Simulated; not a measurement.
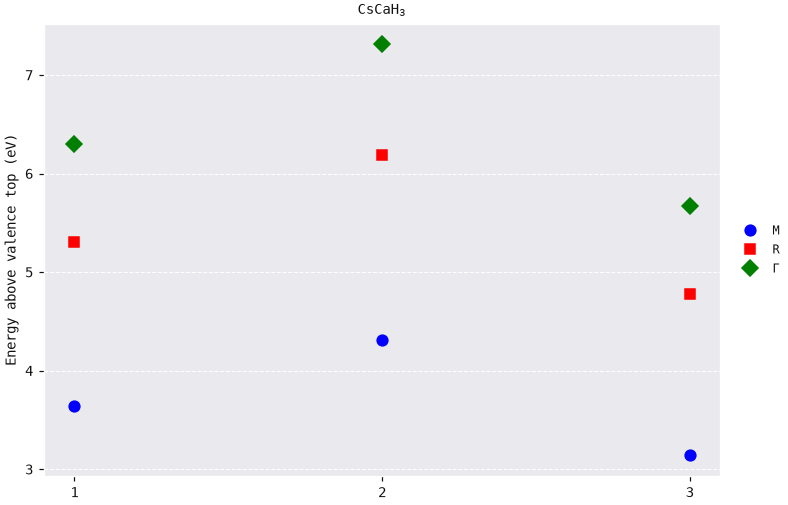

Lowest conduction level at each named k point, counted from the valence-band top at M, by several methods on one cell of cubic perovskite-type CsCaH3, space group Pm-3m, 5 atoms in the cell, relaxed with r2SCAN; cubic a = 4.604 Å. All runs are without spin-orbit coupling and carry no moments.

### Which column is which method? They are r2SCAN, PBE and HSE06.

1 is r2SCAN; 2 is HSE06; 3 is PBE.

| method | program | M (eV) | R (eV) | Γ (eV) |
| --- | --- | --- | --- | --- |
| PBE | unnamed code | 3.14 | 4.78 | 5.67 |
| r2SCAN | unnamed code | 3.64 | 5.31 | 6.30 |
| HSE06 | unnamed code | 4.31 | 6.19 | 7.31 |

### Does HSE06 shift these levels rigidly from PBE?

The shifts are +1.17 eV at M, +1.41 eV at R and +1.64 eV at Γ, and at points that aren't plotted +1.11 eV (X): over the named points that both runs hold, a spread of 0.53 eV on a mean of 1.33 eV, so one shift doesn't describe them.

Settings. PBE: built-in PAW set, 6×6×6 k mesh, 420 eV cutoff, Fermi-Dirac smearing of 0.02 eV. r2SCAN: built-in PAW set, 6×6×6 k mesh, 500 eV cutoff, fixed occupations. HSE06: built-in PAW set, 4×4×4 k mesh, 420 eV cutoff, fixed occupations.

The cell comes from a database of computed structures, and whether it is the stable form of this composition wasn't checked. LDA, GGA and most meta-GGA functionals understate gaps. r2SCAN and HSE06: the PAW data sets were made with another functional. HSE06: the k mesh is thin for exact exchange.

Wall-clock times with 5 atoms in the input: PBE single point, 1 s; r2SCAN single point, 2.6 s; HSE06 single point, 25 s. They ran on 4 threads of Arm Neoverse V1. Launch command: `dft run input.yaml --threads 4 --pin off --max-ram 4608MiB --backend cpu --events-out ev --progress --plain --runs-dir out`. The times give a sense of scale, and aren't a controlled comparison. The hosts were shared, so the times are rough. The program was a development build.
